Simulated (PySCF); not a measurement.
## BN: charges calculation

- system: BN (2 atoms in the cell)
- method: Hartree-Fock of a periodic cell in Gaussian orbitals, HF, DZVP-MOLOPT-SR/GTH-PBE, no spin polarisation (PySCF 2.14.0)

The structure derives from a Materials Project entry.

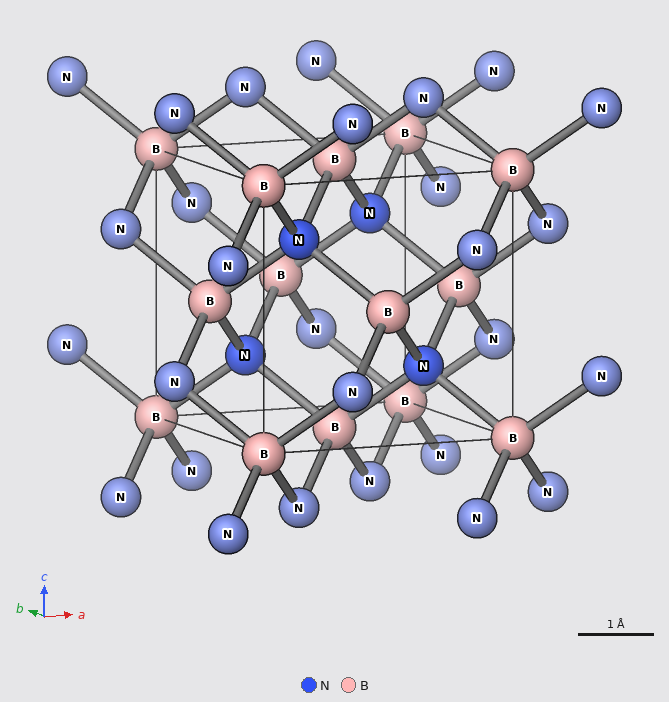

The structure (ball-and-stick view of the cell 4 times as large as that of the calculation, set on its symmetry axes, seen slightly off an axis; neighbours outside the cell are drawn fainter). An atom can appear more than once, as a periodic image. Near neighbours in the periodic cell (some may lie outside the picture): N has 4 B at 1.57 Å; B has 4 N at 1.57 Å.

The input
```python
import json
import numpy as np
from pyscf.pbc import gto, scf, dft, df
from pyscf.pbc.tools import pyscf_ase
from ase.io import read

atoms = read('BN.xyz')
cell = pyscf_ase.cell_from_ase(atoms)
cell.basis = {'B': 'DZVP-MOLOPT-SR-GTH-q3', 'N': 'DZVP-MOLOPT-SR-GTH-q5'}
cell.pseudo = {'B': 'GTH-PBE-q3', 'N': 'GTH-PBE-q5'}
cell.ke_cutoff = 220  # hartree
cell.exp_to_discard = 0.02
cell.precision = 1e-08
cell.max_memory = 5040  # MB
cell.verbose = 4
cell.build()

res = {}
kpts = cell.make_kpts([2, 2, 2])
mf = scf.KRHF(cell, kpts, exxdiv='ewald')
mf = mf.density_fit()
mf.with_df._cderi_to_save = 'cderi.h5'
mf.with_df.build(j_only=False)
mf.conv_tol = 1e-07
mf.max_cycle = 60

mf.kernel()
res.update(converged=bool(mf.converged), e_tot=mf.e_tot, nelec=cell.nelectron, nao=cell.nao, mesh=list(map(int, cell.mesh)), a=cell.lattice_vectors().tolist(), coords=cell.atom_coords().tolist(),
           mo_energy=[np.real(x).tolist() for x in mf.mo_energy], mo_occ=[np.real(x).tolist() for x in mf.mo_occ])
res.update(kpts=cell.get_scaled_kpts(kpts).tolist())
res['parts'] = {k: float(np.real(v)) for k, v in mf.scf_summary.items() if np.isscalar(v)}
json.dump(res, open('results.json', 'w'))
if not mf.converged:
    raise SystemExit('SCF not converged')

print('levels (eV)')
for i, kp in enumerate(res['kpts'][:40]):
    print('k %7.4f %7.4f %7.4f  ' % tuple(kp), ' '.join('%.3f' % (x * 27.211386) for x in res['mo_energy'][i][:9]))

# Mulliken populations
dm, s = np.asarray(mf.make_rdm1()), np.asarray(mf.get_ovlp())
sites = cell.aoslice_by_atom()[:, 2:]
tot = np.einsum('kij,kji->i', dm, s).real / len(kpts)
res['mulliken'] = [cell.atom_charge(i) - tot[a0:a1].sum() for i, (a0, a1) in enumerate(sites)]
print('Mulliken charges', np.round(res['mulliken'], 5))
res['meta_lowdin'] = mf.mulliken_meta()[1].tolist()
res['done'] = True
json.dump(res, open('results.json', 'w'))
```

File BN.xyz
```
2
Lattice="0.0000000000 1.8130010000 1.8130010000 1.8130010000 0.0000000000 1.8130010000 1.8130010000 1.8130010000 0.0000000000" Properties=species:S:1:pos:R:3 pbc="T T T"
N      0.9065005000      0.9065005000      0.9065005000
B      0.0000000000      0.0000000000      0.0000000000
```

Launched with:
```bash
OMP_NUM_THREADS=4 python -u run.py > log
```

Log
```
Discarded 0 diffused primitive functions, 0 contracted functions

PySCF version 2.14.0

[INPUT] verbose = 4
[INPUT] num. atoms = 2
[INPUT] num. electrons = 8
[INPUT] charge = 0
[INPUT] spin (= nelec alpha-beta = 2S) = 0
[INPUT] symmetry False subgroup None
[INPUT] Mole.unit = angstrom
[INPUT] Symbol           X                Y                Z      unit          X                Y                Z       unit  Magmom
[INPUT]  1 N      0.906500500000   0.906500500000   0.906500500000 AA    1.713037676781   1.713037676781   1.713037676781 Bohr   0.0
[INPUT]  2 B      0.000000000000   0.000000000000   0.000000000000 AA    0.000000000000   0.000000000000   0.000000000000 Bohr   0.0

nuclear repulsion = -13.1304314011656
number of shells = 6
number of NR pGTOs = 81
number of NR cGTOs = 26
basis = {'B': 'DZVP-MOLOPT-SR-GTH-q3', 'N': 'DZVP-MOLOPT-SR-GTH-q5'}
ecp = {}
lattice vectors  a1 [0.000000000, 3.426075354, 3.426075354]
                 a2 [3.426075354, 0.000000000, 3.426075354]
                 a3 [3.426075354, 3.426075354, 0.000000000]
dimension = 3
low_dim_ft_type = None
Cell volume = 80.4305
exp_to_discard = 0.02
rcut = 24.39067680222056 (nimgs = [7 7 7])
precision = 1e-08
pseudo = {'B': 'GTH-PBE-q3', 'N': 'GTH-PBE-q5'}
ke_cutoff = 220
    = [35 35 35] mesh (42875 PWs)

******** <class 'pyscf.pbc.df.df.GDF'> ********
auxbasis = None
exp_to_discard = 0.02
len(kpts) = 8
ETB for N: l = 0, exps = 0.224024218058 * 2^n , n = 0..6
ETB for N: l = 1, exps = 0.224024218058 * 2^n , n = 0..6
ETB for N: l = 2, exps = 0.224024218058 * 2^n , n = 0..6
ETB for N: l = 3, exps = 0.224024218058 * 2^n , n = 0..6
ETB for N: l = 4, exps = 0.224024218058 * 2^n , n = 0..6
ETB for B: l = 0, exps = 0.203310768286 * 2^n , n = 0..4
ETB for B: l = 1, exps = 0.203310768286 * 2^n , n = 0..4
ETB for B: l = 2, exps = 0.203310768286 * 2^n , n = 0..4
ETB for B: l = 3, exps = 0.203310768286 * 2^n , n = 0..4
ETB for B: l = 4, exps = 0.203310768286 * 2^n , n = 0..4

WARN: Even tempered Gaussians are generated as DF auxbasis for  N B

Drop 0 primitive fitting functions
make aux basis, num shells = 60, num cGTOs = 300
auxcell.rcut 14.413130527736609

******** <class 'pyscf.pbc.df.rsdf_builder._RSGDFBuilder'> ********
mesh = [7 7 7] (343 PWs)
ke_cutoff = 7.567430368456571
omega = 0.33596566832408564
exclude_d_aux = True
exclude_dd_block = True
j2c_eig_always = False
has_long_range = True

******** <class 'pyscf.pbc.scf.khf.KRHF'> ********
method = KRHF
initial guess = minao
damping factor = 0
level_shift factor = 0
DIIS = <class 'pyscf.scf.diis.CDIIS'>
diis_start_cycle = 1
diis_space = 8
diis_damp = 0
SCF conv_tol = 1e-07
SCF conv_tol_grad = None
SCF max_cycles = 60
direct_scf = True
direct_scf_tol = 1e-13

******** PBC SCF flags ********
N kpts = 8
Exchange divergence treatment (exxdiv) = ewald
    madelung (= occupied orbital energy shift) = 0.3345564239667311
    Total energy shift due to Ewald probe charge = -1/2 * Nelec*madelung = -1.33822569587
DF object = <pyscf.pbc.df.df.GDF object>
Set gradient conv threshold to 0.000316228

******** <class 'pyscf.pbc.df.rsdf_builder._RSNucBuilder'> ********
mesh = [9 9 9] (729 PWs)
ke_cutoff = 13.453209543922794
omega = 0.4629879168922588
exclude_d_aux = False
exclude_dd_block = True
j2c_eig_always = False
has_long_range = True
init E= -13.1502359134043
  HOMO = 0.453343458262  LUMO = 0.732117742075  gap/eV = 7.58583
cycle= 1 E= -12.4691680097124  delta_E= 0.681  |g|= 0.937  |ddm|= 7.51
  HOMO = 0.266078082007  LUMO = 0.802288277827  gap/eV = 14.59102
cycle= 2 E= -12.4971891774468  delta_E= -0.028  |g|= 0.317  |ddm|= 1.91
  HOMO = 0.232289233478  LUMO = 0.804489657615  gap/eV = 15.57037
cycle= 3 E= -12.5000873000012  delta_E= -0.0029  |g|= 0.0748  |ddm|= 0.622
  HOMO = 0.235824968608  LUMO = 0.806140640303  gap/eV = 15.51908
cycle= 4 E= -12.5004152188865  delta_E= -0.000328  |g|= 0.0123  |ddm|= 0.255
  HOMO = 0.235590492301  LUMO = 0.806110138901  gap/eV = 15.52463
cycle= 5 E= -12.5004290007909  delta_E= -1.38e-05  |g|= 0.00161  |ddm|= 0.0797
  HOMO = 0.235465401292  LUMO = 0.806141522388  gap/eV = 15.52889
cycle= 6 E= -12.5004293027391  delta_E= -3.02e-07  |g|= 0.000191  |ddm|= 0.012
  HOMO = 0.235489153437  LUMO = 0.80614461634  gap/eV = 15.52833
cycle= 7 E= -12.500429305583  delta_E= -2.84e-09  |g|= 2.33e-05  |ddm|= 0.000799
  HOMO = 0.235484818929  LUMO = 0.806145200044  gap/eV = 15.52846
Extra cycle  E= -12.5004293056183  delta_E= -3.52e-11  |g|= 8.87e-06  |ddm|= 7.04e-05
converged SCF energy = -12.5004293056183
levels (eV)
k  0.0000  0.0000  0.0000   -19.730 6.408 6.408 6.408 27.248 27.248 27.248 30.491 49.396
k -0.0000 -0.0000  0.5000   -14.491 -6.338 4.118 4.118 28.669 29.464 29.464 37.187 46.369
k  0.0000  0.5000 -0.0000   -14.491 -6.338 4.118 4.118 28.669 29.464 29.464 37.187 46.369
k  0.0000  0.5000  0.5000   -12.703 -4.520 0.615 0.615 21.936 27.271 38.846 38.846 43.381
k  0.5000  0.0000  0.0000   -14.491 -6.338 4.118 4.118 28.669 29.464 29.464 37.187 46.369
k  0.5000  0.0000  0.5000   -12.703 -4.520 0.615 0.615 21.936 27.271 38.846 38.846 43.381
k  0.5000  0.5000  0.0000   -12.703 -4.520 0.615 0.615 21.936 27.271 38.846 38.846 43.381
k  0.5000  0.5000  0.5000   -14.491 -6.338 4.118 4.118 28.669 29.464 29.464 37.187 46.369
Mulliken charges [-0.57268  0.57268]
 ** Mulliken pop on meta-lowdin orthogonal AOs **
 ** Mulliken pop  **
pop of  0 N 2s            1.21713
pop of  0 N 3s            0.00039
pop of  0 N 2px           1.39745
pop of  0 N 2py           1.39745
pop of  0 N 2pz           1.39745
pop of  0 N 3px           0.00214
pop of  0 N 3py           0.00214
pop of  0 N 3pz           0.00214
pop of  0 N 3dxy          0.00062
pop of  0 N 3dyz          0.00062
pop of  0 N 3dz^2         0.00010
pop of  0 N 3dxz          0.00062
pop of  0 N 3dx2-y2       0.00010
pop of  1 B 2s            0.69728
pop of  1 B 3s            0.00131
pop of  1 B 2px           0.61794
pop of  1 B 2py           0.61794
pop of  1 B 2pz           0.61794
pop of  1 B 3px           0.00055
pop of  1 B 3py           0.00055
pop of  1 B 3pz           0.00055
pop of  1 B 3dxy          0.00776
pop of  1 B 3dyz          0.00776
pop of  1 B 3dz^2         0.00218
pop of  1 B 3dxz          0.00776
pop of  1 B 3dx2-y2       0.00218
 ** Mulliken atomic charges  **
charge of    0N =     -0.41832
charge of    1B =      0.41832
```

Key numbers

```json
{"quantity": "outcome", "value": "converged"}
{"quantity": "space group (tolerance 0.01 Å)", "value": "F-43m (216)"}
{"quantity": "electrons treated", "value": "8"}
{"quantity": "free energy", "value": "−340.1540 eV"}
{"quantity": "total energy", "value": "−340.1540 eV"}
{"quantity": "Fermi energy", "value": "6.408 eV"}
{"quantity": "gap on the k-point mesh", "value": "15.53 eV"}
{"quantity": "hardware", "value": "4 threads of Arm Neoverse V1, 24 GiB of memory available, shared host"}
{"quantity": "wall time", "value": "4.7 min (CPU time 13 min)"}
{"quantity": "peak memory", "value": "0.3 GiB"}
```

Notes on the run: Even tempered Gaussians are generated as DF auxbasis for  N B. Points of doubt noted for this run: coarse mesh; mesh coarse for exact exchange. The mesh needn't hold the band edges, so the true gap of this method can differ. The k-point mesh may be coarse for a cell of this size, so the results may not be converged.
